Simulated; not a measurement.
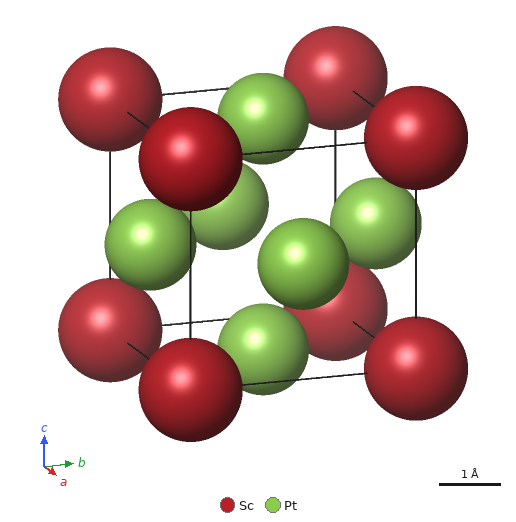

A spheres-only rendering, viewed slightly off an axis. One conventional unit cell is framed, with atoms on its boundary repeated. Cell: a = 3.95 Å, b = 3.95 Å, c = 3.95 Å, α = 90.00°, β = 90.00°, γ = 90.00°.

Provenance: a structure as deposited in the Crystallography Open Database. Earlier steps of the study, as a rule a relaxation of our own, may have changed the cell and positions, so they can lie some per cent off the listed ones. The program was used for an electronic-structure calculation on it.

Question: Explain the picture.

Answer: Composition: ScPt3. It belongs to space group Pm-3m (No. 221) and has a primitive cubic lattice. The structure is of the kind named Cu₃Au (L1₂) type. Atoms per cell: 4 (1 Sc, 3 Pt). Sc bonds to twelve Pt in a cuboctahedral arrangement at about 2.8 Å. The coordination shell of Pt holds eight Pt and four Sc in a cuboctahedral arrangement (about 2.8 Å to Pt, 2.8 Å to Sc).

Theory: DFT PBEsol, scalar-relativistic, plane waves, PAW. Numerical settings: an energy cutoff of 420 eV, k-point mesh 10×10×10, Gaussian smearing of 0.1 eV, no spin polarisation.

Question: What is the electronic character?

Answer: A metal: bands cross the Fermi level.

Question: State the Bader charges by element.

Answer: Sc +1.61 e; Pt -0.54 e.

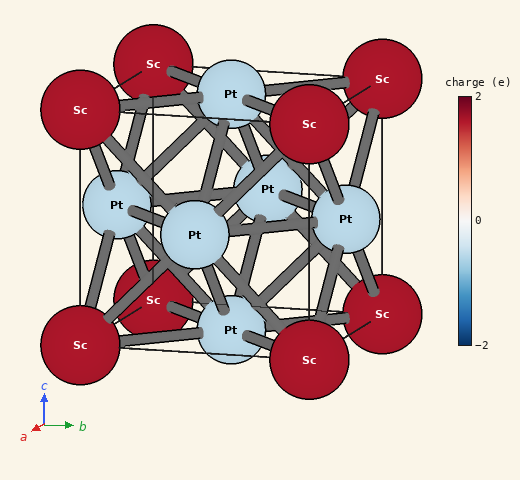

The atoms coloured by those charges. The run's cell of 4 atoms is drawn.

Question: Are forces and stress small enough to call this relaxed?

Answer: Yes. All forces vanish to within 0.01 eV/Å. The pressure is 0.0 GPa, close to zero.

A run of the PBEsol single point behind this (4 atoms in its input) took 45 s on one thread of Arm Neoverse V1, with a peak memory of 0.44 GiB. Command: `dft run input.yaml --threads 1 --pin off --max-ram 2560MiB --backend cpu --events-out ev --progress --plain --runs-dir out`. The host was shared, and the program was a development build.
